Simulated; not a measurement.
## What a change does: single-point calculation on ZrS3

System: ZrS3 (P-1, 16 atoms in the cell, total charge −1).
Method of the first run: DFT, PBEsol, plane waves, PAW, no spin polarisation.

The structure derives from a Materials Project entry. Text and figures count atoms from 1; the logs count them from 0 in places.

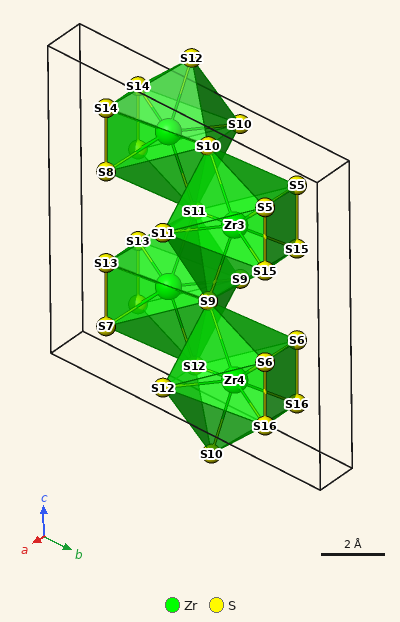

Fig. 1: The input geometry (polyhedral view of the cell of the calculation, seen slightly off an axis; polyhedra are completed across the faces of the cell; atoms are numbered from 1 in the order of the input). An atom can appear more than once, as a periodic image.

**Input file, the first run**
```yaml
crystal:
  lattice:
    - [0.0, -3.6016184166, 0.0]
    - [-3.9356824686, 0.0, -9.0301049404]
    - [10.1602200919, -0.3601618417, 0.0240935134]
  atoms:
    - { symbol: Zr, position: [0.2184387486, 0.3475404224, 0.3156125138] }
    - { symbol: Zr, position: [0.1684387486, 0.3475404224, 0.8156125138] }
    - { symbol: Zr, position: [0.6815612514, 0.6524595776, 0.6843874862] }
    - { symbol: Zr, position: [0.7315612514, 0.6524595776, 0.1843874862] }
    - { symbol: S, position: [0.1646337596, 0.8247564625, 0.853662404] }
    - { symbol: S, position: [0.2146337596, 0.8247564625, 0.353662404] }
    - { symbol: S, position: [0.7353662404, 0.1752435375, 0.146337596] }
    - { symbol: S, position: [0.6853662404, 0.1752435375, 0.646337596] }
    - { symbol: S, position: [0.7103774137, 0.554543634, 0.3962258634] }
    - { symbol: S, position: [0.6603774137, 0.554543634, 0.8962258634] }
    - { symbol: S, position: [0.1896225863, 0.445456366, 0.6037741366] }
    - { symbol: S, position: [0.2396225863, 0.445456366, 0.1037741366] }
    - { symbol: S, position: [0.7148932383, 0.1754191915, 0.3510676172] }
    - { symbol: S, position: [0.6648932383, 0.1754191915, 0.8510676172] }
    - { symbol: S, position: [0.1851067617, 0.8245808085, 0.6489323828] }
    - { symbol: S, position: [0.2351067617, 0.8245808085, 0.1489323828] }
basis:
  ecutwfc: 420
kpoints:
  mp_grid: { grid: [7, 3, 3] }
hamiltonian:
  xc: pbesol
scf:
  occupations: { method: gaussian, width: 0.05 }
  initial_density: { chi_scale: 0.0 }
output:
  forces: true
  eigenvalues: true
  stress: true
total_charge: -1
```

Command:
```bash
dft run input.yaml --threads 2 --pin off --max-ram 5120MiB --backend cpu --events-out ev --progress --plain --runs-dir out
```

Hardware: 2 threads of AMD EPYC (Zen 3), 189 GiB of memory available, shared host.

**Output, shortened to warnings, some set-up lines, iterations and results (the first run)**
```
Basis set: ecut = 420 eV, 6431 PW (Γ), exchange–correlation on 50×144×144 points (8 copies of the dense FFT grid, shifted against one another)
Symmetry: 2 space group operations
k-points: 32 of 63
Initial density: superposition of atomic densities (chi_scale 0, normalization cell)
[...]
SCF iter   1: F=—  HF=-27147.555739 eV  |F-HF|=—  |Δ(HF+E_count)|=         —  Δρ=4.41e-2  dr2=8.07e0  ethr=3.10e-3  ⟨swp⟩=6.0  Hψ=10212  notcnv=0  defer=5
SCF iter   2: F=—  HF=-27145.569154 eV  |F-HF|=—  |Δ(HF+E_count)|=    1.99e0  Δρ=2.22e-2  dr2=2.17e0  ethr=3.10e-3  ⟨swp⟩=2.8  Hψ=4157  notcnv=0  defer=316
SCF iter   3: F=—  HF=-27145.053163 eV  |F-HF|=—  |Δ(HF+E_count)|=   5.16e-1  Δρ=6.29e-3  dr2=3.23e-1  ethr=1.79e-3  ⟨swp⟩=3.0  Hψ=4102  notcnv=0  defer=316
SCF iter   4: F=—  HF=-27145.008070 eV  |F-HF|=—  |Δ(HF+E_count)|=   4.51e-2  Δρ=1.50e-3  dr2=3.85e-2  ethr=2.67e-4  ⟨swp⟩=2.8  Hψ=3483  notcnv=0  defer=316
SCF iter   5: F=—  HF=-27145.006599 eV  |F-HF|=—  |Δ(HF+E_count)|=   1.47e-3  Δρ=5.92e-4  dr2=9.41e-3  ethr=3.18e-5  ⟨swp⟩=1.8  Hψ=3140  notcnv=0  defer=316
SCF iter   6: F=—  HF=-27145.006187 eV  |F-HF|=—  |Δ(HF+E_count)|=   4.12e-4  Δρ=2.52e-4  dr2=6.88e-4  ethr=7.78e-6  ⟨swp⟩=2.1  Hψ=2965  notcnv=0  defer=314
SCF iter   7: F=—  HF=-27145.006176 eV  |F-HF|=—  |Δ(HF+E_count)|=   1.10e-5  Δρ=8.51e-5  dr2=7.44e-5  ethr=5.68e-7  ⟨swp⟩=2.2  Hψ=3258  notcnv=0  defer=314
SCF iter   8: F=—  HF=-27145.006163 eV  |F-HF|=—  |Δ(HF+E_count)|=   1.29e-5  Δρ=2.10e-5  dr2=2.92e-6  ethr=6.15e-8  ⟨swp⟩=2.0  Hψ=3275  notcnv=0  defer=314
SCF iter   9: F=—  HF=-27145.006165 eV  |F-HF|=—  |Δ(HF+E_count)|=   1.27e-6  Δρ=6.40e-6  dr2=3.12e-7  ethr=2.41e-9  ⟨swp⟩=2.0  Hψ=3325  notcnv=0  defer=314
SCF iter  10: F=-27145.006165 eV  HF=-27145.006165 eV  |F-HF|=3.95e-9  |Δ(HF+E_count)|=   1.02e-7  Δρ=1.99e-6  dr2=3.07e-8  ethr=8.26e-11  ⟨swp⟩=11.7  Hψ=11778  notcnv=0
SCF 1 converged in 10 iterations: F = -27145.006165 eV  dr2 = 3.07e-8
SCF converged after 10 iterations
Free energy (F): -27145.006165 eV
Harris-Foulkes:  -27145.006165 eV  (|F-HF|=3.95e-9)
Internal energy: -27145.000861 eV  (E = F + TS)
E sigma→0 (E₀):  -27145.003513 eV
Entropy (-TS):   -0.005304 eV (-0.332 meV/atom)
Fermi energy:    9.016232 eV
--- Per-component energies (eV) ---
  E_band       = -577.812987
  E_kinetic    = 2638.885686
  E_local      = -6122.140631  (includes V_loc(G=0)·N_el)
  E_nonlocal   = 667.420976
  E_hartree    = 2227.226601
  E_xc         = -1812.476237
  E_vxc        = -1832.141414  (∫ρ·V_xc dr)
  E_paw        = -18609.294243  (= ΣΔE_a)
  E_vpaw       = -384.289584  (= ΣTr[D̂ρ^β])
  E_aug_tail   = 0.000112  (compensation charges beyond the density's cutoff)
  E_ewald      = -6136.029397
  E_core_change = 1.406273  (= ΣΔE_core)
  E_smearing   = -0.005304  (= −TS)
  E_closure    = 0.000000  (closes the sum)
  E_deformation_potential = -14.664729  (in the stress; not in F)
  Σ components = -27145.006165   (vs F -27145.006165, Δ=0.00e0)
--- Forces (eV/Å), atoms counted from 1 ---
  atom   1  Zr    -0.00401044     0.05286805    -0.08583916
  atom   2  Zr    -0.00003796    -0.26680097    -0.12195175
  atom   3  Zr     0.00401044    -0.05286805     0.08583916
  atom   4  Zr     0.00003796     0.26680097     0.12195175
  atom   5  S      0.53880195     0.00180531    -0.06107078
  atom   6  S      0.54381328    -0.00247545    -0.09882055
  atom   7  S     -0.53880195    -0.00180531     0.06107078
  atom   8  S     -0.54381328     0.00247545     0.09882055
  atom   9  S     -0.00719889     0.00925936    -0.01452108
  atom  10  S     -0.06522353    -0.39360566     0.01475239
  atom  11  S      0.00719889    -0.00925936     0.01452108
  atom  12  S      0.06522353     0.39360566    -0.01475239
  atom  13  S      0.51750437     0.00121026     0.07607390
  atom  14  S      0.48866674    -0.07511846     0.10102567
  atom  15  S     -0.51750437    -0.00121026    -0.07607390
  atom  16  S     -0.48866674     0.07511846    -0.10102567
  max |Σ_I F_I| component: 1.11e-16 eV/Å
--- Stress (GPa, compression-positive) ---
        0.523910       1.121638      -0.095674
        1.121638      -2.565943      -0.348157
       -0.095674      -0.348157      -0.206145
  P = ⅓ Tr σ = -0.7494 GPa (-7.494 kbar)
```

The input of the second run differs as follows (lines with − go, lines with + come):
```diff
-  initial_density: { chi_scale: 0.0 }
-total_charge: -1
```

How does the second run compare with the first run?

The total energies belong to different systems, so their difference says nothing on which is more stable or more accurate. A gap of 0.87 eV opens on the mesh, where the first run has none. The pressure goes from −0.75 to −0.01 GPa. The largest force goes from 0.553 to 0.327 eV/Å. A charged cell is computed with a uniform neutralising background, so its energy and pressure depend on the cell and aren't those of a real crystal. The SCF takes 8 iterations against 10. The two runs start from different initial densities, which also moves the count.

**Output, shortened to warnings, some set-up lines, iterations and results (the second run)**
```
Basis set: ecut = 420 eV, 6431 PW (Γ), exchange–correlation on 50×144×144 points (8 copies of the dense FFT grid, shifted against one another)
Symmetry: 2 space group operations
k-points: 32 of 63
Initial density: superposition of atomic densities (neutral atoms: chi_scale 0, normalization atom), corrected by the library's trained network
[...]
SCF iter   1: F=—  HF=-27153.901419 eV  |F-HF|=—  |Δ(HF+E_count)|=         —  Δρ=7.16e-3  dr2=4.68e-1  ethr=1.77e-3  ⟨swp⟩=6.0  Hψ=9972  notcnv=0  defer=7
SCF iter   2: F=—  HF=-27153.838077 eV  |F-HF|=—  |Δ(HF+E_count)|=   6.33e-2  Δρ=2.62e-3  dr2=2.27e-2  ethr=3.90e-4  ⟨swp⟩=2.6  Hψ=3039  notcnv=0  defer=315
SCF iter   3: F=—  HF=-27153.838289 eV  |F-HF|=—  |Δ(HF+E_count)|=   2.12e-4  Δρ=1.34e-3  dr2=5.85e-3  ethr=1.89e-5  ⟨swp⟩=2.3  Hψ=3169  notcnv=0  defer=91
SCF iter   4: F=—  HF=-27153.838589 eV  |F-HF|=—  |Δ(HF+E_count)|=   3.00e-4  Δρ=1.98e-4  dr2=1.92e-4  ethr=4.88e-6  ⟨swp⟩=2.0  Hψ=3397  notcnv=0  defer=91
SCF iter   5: F=—  HF=-27153.838618 eV  |F-HF|=—  |Δ(HF+E_count)|=   2.90e-5  Δρ=7.38e-5  dr2=1.93e-5  ethr=1.60e-7  ⟨swp⟩=2.1  Hψ=3123  notcnv=0  defer=91
SCF iter   6: F=—  HF=-27153.838606 eV  |F-HF|=—  |Δ(HF+E_count)|=   1.24e-5  Δρ=1.69e-5  dr2=1.50e-6  ethr=1.61e-8  ⟨swp⟩=2.0  Hψ=3436  notcnv=0  defer=91
SCF iter   7: F=—  HF=-27153.838606 eV  |F-HF|=—  |Δ(HF+E_count)|=   4.16e-7  Δρ=5.04e-6  dr2=1.73e-7  ethr=1.25e-9  ⟨swp⟩=2.0  Hψ=3133  notcnv=0  defer=91
SCF iter   8: F=-27153.838606 eV  HF=-27153.838606 eV  |F-HF|=5.23e-8  |Δ(HF+E_count)|=   4.27e-8  Δρ=2.76e-6  dr2=7.39e-8  ethr=8.33e-11  ⟨swp⟩=10.2  Hψ=8525  notcnv=0
SCF 1 converged in 8 iterations: F = -27153.838606 eV  dr2 = 7.39e-8
SCF converged after 8 iterations
Free energy (F): -27153.838606 eV
Harris-Foulkes:  -27153.838606 eV  (|F-HF|=5.23e-8)
Internal energy: -27153.838606 eV  (E = F + TS)
E sigma→0 (E₀):  -27153.838606 eV
Fermi energy:    8.075201 eV
--- Per-component energies (eV) ---
  E_band       = -590.082108
  E_kinetic    = 2620.295796
  E_local      = -6114.975750  (includes V_loc(G=0)·N_el)
  E_nonlocal   = 664.637095
  E_hartree    = 2220.423236
  E_xc         = -1801.556181
  E_vxc        = -1817.900149  (∫ρ·V_xc dr)
  E_paw        = -18608.039788  (= ΣΔE_a)
  E_vpaw       = -382.981548  (= ΣTr[D̂ρ^β])
  E_aug_tail   = 0.000111  (compensation charges beyond the density's cutoff)
  E_ewald      = -6136.029397
  E_core_change = 1.406273  (= ΣΔE_core)
  E_smearing   = -0.000000  (= −TS)
  E_closure    = 0.000000  (closes the sum)
  Σ components = -27153.838606   (vs F -27153.838606, Δ=0.00e0)
--- Forces (eV/Å), atoms counted from 1 ---
  atom   1  Zr    -0.00557734     0.05893854    -0.00379746
  atom   2  Zr    -0.00636898    -0.31245605    -0.04607053
  atom   3  Zr     0.00557734    -0.05893854     0.00379746
  atom   4  Zr     0.00636898     0.31245605     0.04607053
  atom   5  S      0.01573778     0.03986826     0.00674231
  atom   6  S      0.00948550     0.01906011    -0.01864200
  atom   7  S     -0.01573778    -0.03986826    -0.00674231
  atom   8  S     -0.00948550    -0.01906011     0.01864200
  atom   9  S     -0.02337434     0.01916628    -0.00507692
  atom  10  S     -0.06840233    -0.31869500     0.02181656
  atom  11  S      0.02337434    -0.01916628     0.00507692
  atom  12  S      0.06840233     0.31869500    -0.02181656
  atom  13  S      0.00029221     0.00106620     0.00514455
  atom  14  S     -0.00808548     0.01225931     0.03271897
  atom  15  S     -0.00029221    -0.00106620    -0.00514455
  atom  16  S      0.00808548    -0.01225931    -0.03271897
  max |Σ_I F_I| component: 0.00e0 eV/Å
--- Stress (GPa, compression-positive) ---
       -0.008464       1.098953      -0.080654
        1.098953      -0.124967      -0.367094
       -0.080654      -0.367094       0.098099
  P = ⅓ Tr σ = -0.0118 GPa (-0.118 kbar)
```

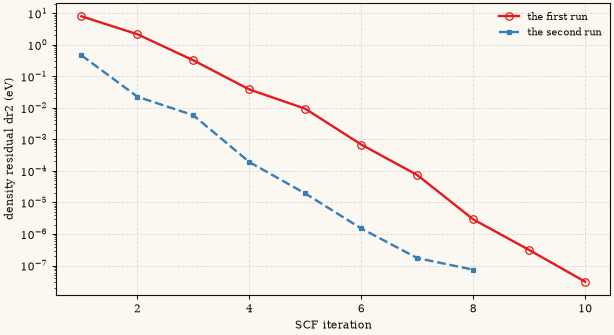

Fig. 2: Convergence of the two runs: density residual dr2 against the SCF iteration. The first run takes 10 iterations in all, and the second run takes 8.

**The two runs side by side**

```csv
quantity,the first run,the second run
outcome,converged,converged
free energy per atom (eV),−1696.5629,−1697.1149
gap on the mesh (eV),0.00,0.87
pressure (GPa),−0.75,−0.01
largest force (eV/Å),0.553,0.327
SCF iterations,10,8
irreducible k-points,32,32
plane waves at Γ,6431,6431
wall time (shared host),51 s,50 s
```

For the first run: The cell is charged and computed with a neutralising background, so its energy and pressure depend on the cell and aren't those of a real crystal. The cell holds an odd number of electrons but the run has no spin polarisation.
